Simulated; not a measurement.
Consider LaZn.

The calculation's input:

```
crystal:
  lattice:
    - [3.75, 0.0, 0.0]
    - [0.0, 3.75, 0.0]
    - [0.0, 0.0, 3.75]
  atoms:
    - { symbol: La, position: [0.5, 0.5, 0.5] }
    - { symbol: Zn, position: [0.0, 0.0, 0.0] }
basis:
  ecutwfc: 420
kpoints:
  mp_grid: { grid: [12, 12, 12] }
hamiltonian:
  xc: pbesol
scf:
  occupations: { method: gaussian, width: 0.1 }
output:
  forces: true
  stress: true
  eigenvalues: true
  write_density: true
  write_potential: true
  elf: true
  volumetric_format: npy
relax:
  adjacent_minimum: "off"
  f_tol: 0.005
  max_steps: 80
  cell: { stress_tol: 0.05 }
```

Launched as:

```sh
dft run input.yaml --threads 1 --pin off --max-ram 2560MiB --backend cpu --events-out ev --progress --plain --runs-dir out
```

Below, planes, directions and counts refer to the conventional cell (a = 3.69 Å, b = 3.69 Å, c = 3.69 Å, α = 90.00°, β = 90.00°, γ = 90.00°).

The fields are those of the relaxed geometry.

Space group Pm-3m; computed without spin polarisation.

Method: DFT PBEsol, scalar-relativistic, plane waves, PAW.

Question: What will maps of the valence pseudo-density and electron localisation function show?

Answer: La–Zn (3.19 Å): ρ at the midpoint is about 0.15 e/Å³; the ELF is about 0.15 at the midpoint; no localised pair shows between them.

Question: Metal or insulator at this level of theory?

Answer: It has no gap at the Fermi level at this level of theory.

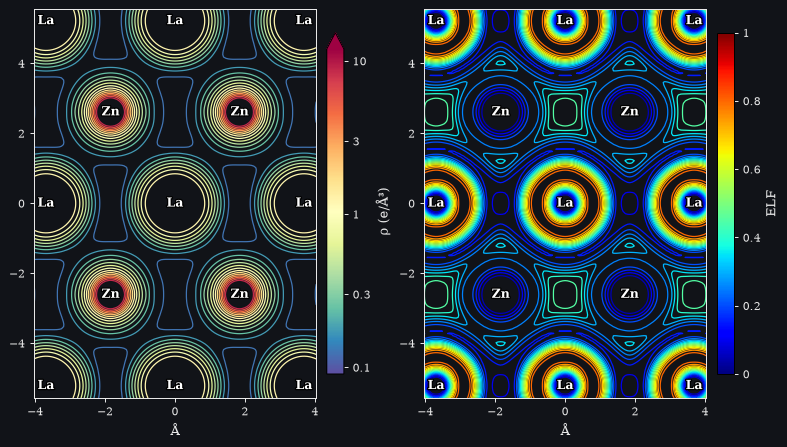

Computed valence pseudo-density and electron localisation function on the (011) plane of the conventional cell, in this order. 

The density is the valence pseudo-density of a PAW calculation; it isn't the true density close to the nuclei.

Run time: a run of the PBEsol cell relaxation behind this (2 atoms in its input) needed 8.5 s on one thread of AMD EPYC 9R45 (Zen 5). The host was shared, so the time is rough. The program was a development build.
